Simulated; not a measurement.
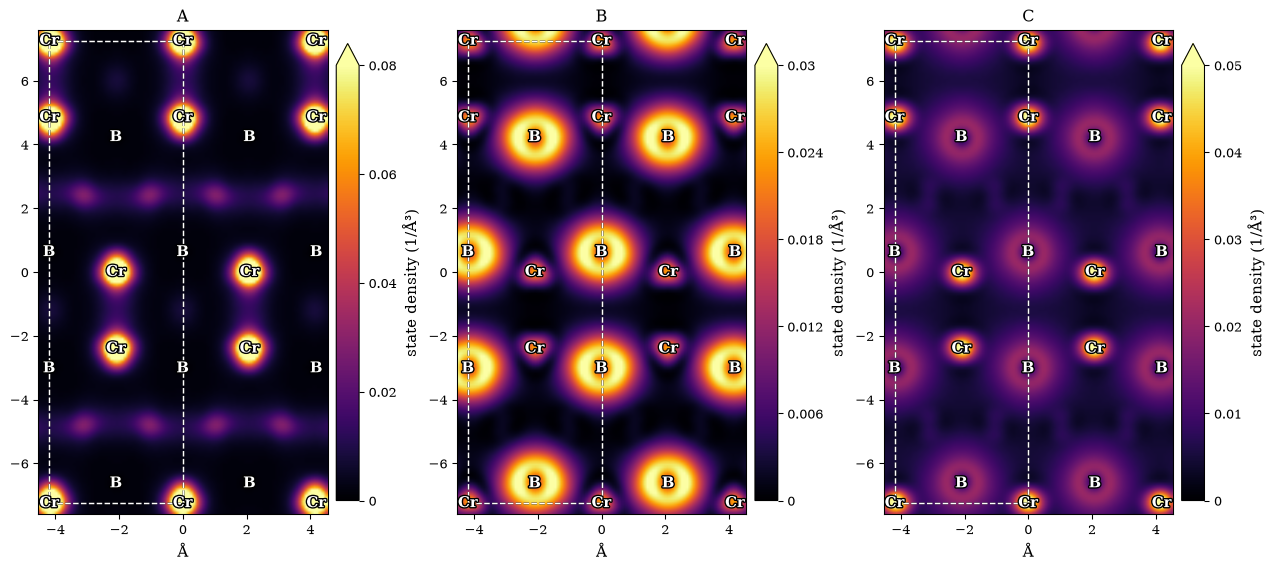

Cr$_{2}$B: densities of the states in three energy windows, on the (010) plane of the conventional cell.

Space group Fddd; the calculation finds a residual pressure of about 5 GPa at this fixed cell; computed without spin polarisation. The cell comes from a database of computed structures, not from a measurement.

Level of theory: DFT PBE, scalar-relativistic, plane waves, PAW.

In a PAW calculation such maps are meaningful between the atoms, not at the nuclei.

The windows, about the Fermi level, are −11.7 to −7.8 eV, −7.8 to −3.9 eV and −1.2 to 0.0 eV. Which panel shows which?

Answer. Panel A: −1.2 to 0.0 eV, the filled states just under the Fermi level, mainly Cr 3d (95 %).
Panel B: −11.7 to −7.8 eV, the lower third of the occupied valence band, mainly B 2s (40 %), Cr 4s (20 %) and Cr 3d (20 %).
Panel C: −7.8 to −3.9 eV, the middle third of the occupied valence band, mainly Cr 3d (45 %), B 2p (35 %) and Cr 4s (10 %).
The characters are Löwdin shares on a minimal set of atomic orbitals. At the bottom of an sp band the diffuse p orbitals of such a set take a share of s-like charge between the atoms, so the p share there is overstated.

Cost of the run: 70 s on 4 threads of Arm Neoverse N1, with other jobs on the host, peak memory 1.4 GiB.
